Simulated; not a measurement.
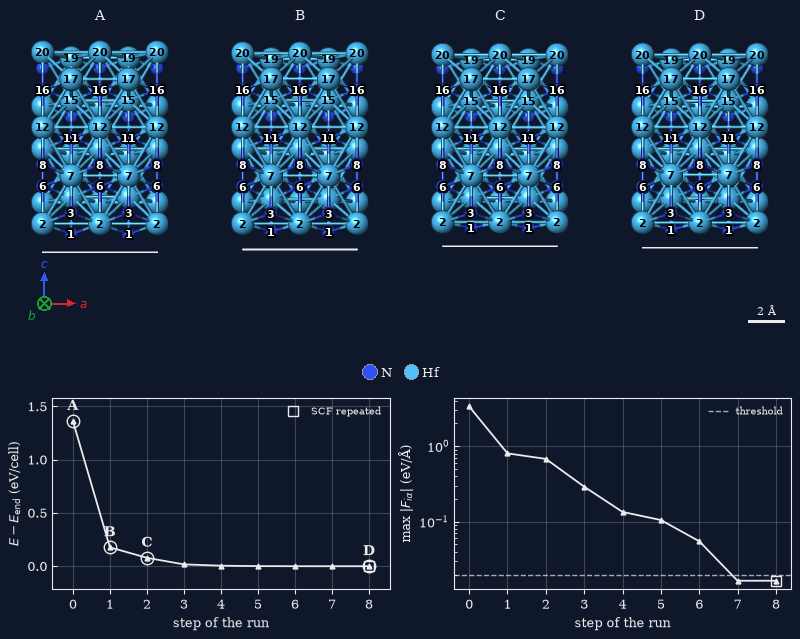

Frames of a relaxation of a slab of composition Hf$_{3}$N$_{2}$ (cut from the R-3m phase), marked on the history of the run. A ball-and-stick model of the 2 × 1 repeat of the cell, outlined in the plane, without the vacuum (origin shifted), seen along the b axis.

The slab is the (0 1 2) face of Hf3N2.

Method: DFT PBE, scalar-relativistic, plane waves, PAW. Set-up: plane-wave cutoff 420 eV; k-point mesh 11 × 5 × 1; occupations gaussian; smearing width 0.1 eV; no spin polarisation; dipole correction; atoms relaxed in a fixed cell; force threshold 0.02 eV/Å; at most 60 steps.

Question: What happens along the run?

Answer: The energy falls by 1.364 eV per cell of the calculation in 7 accepted moves (8 points after the start). Largest force component: 3.4 eV/Å at the start, 0.017 eV/Å at the end. 1 step only repeated the SCF at the same geometry. The atom that moves furthest relative to the layer's centre is an N atom (0.31 Å at 33° to the normal (+c side)). Largest moves by element: N 0.31 Å, Hf 0.17 Å. The cell doesn't change. Among the contacts that change: Hf–N 2.296 → 2.054 Å, Hf–N 2.266 → 2.062 Å, Hf–Hf 3.225 → 3.082 Å, Hf–Hf 3.140 → 3.282 Å. Bond angles that change, for instance: Hf–N–Hf 90.8° → 102.9°, Hf–N–Hf 178.9° → 171.9°, Hf–N–Hf 90.0° → 97.0°. The run took 17 min on 8 threads of Arm Neoverse N1 (shared host), peak memory 5.7 GiB. From step 0 to 1: an N atom moves most (0.20 Å), energy −1.186 eV per cell of the calculation. From step 1 to 2: an N atom moves most (0.19 Å), energy −98.5 meV per cell of the calculation. From step 2 to 8: an N atom moves most (0.09 Å), energy −79.0 meV per cell of the calculation.

```
step  E − E(0), meV/atom  largest force component, eV/Å                         note
   0                0.00                         3.3554                             
   1              -59.31                         0.8032                             
   2              -64.24                         0.6788                             
   3              -67.31                         0.2911                             
   4              -67.93                         0.1349                             
   5              -68.12                         0.1053                             
   6              -68.17                         0.0552                             
   7              -68.18                         0.0166                             
   8              -68.18                         0.0166  same geometry, SCF repeated
```
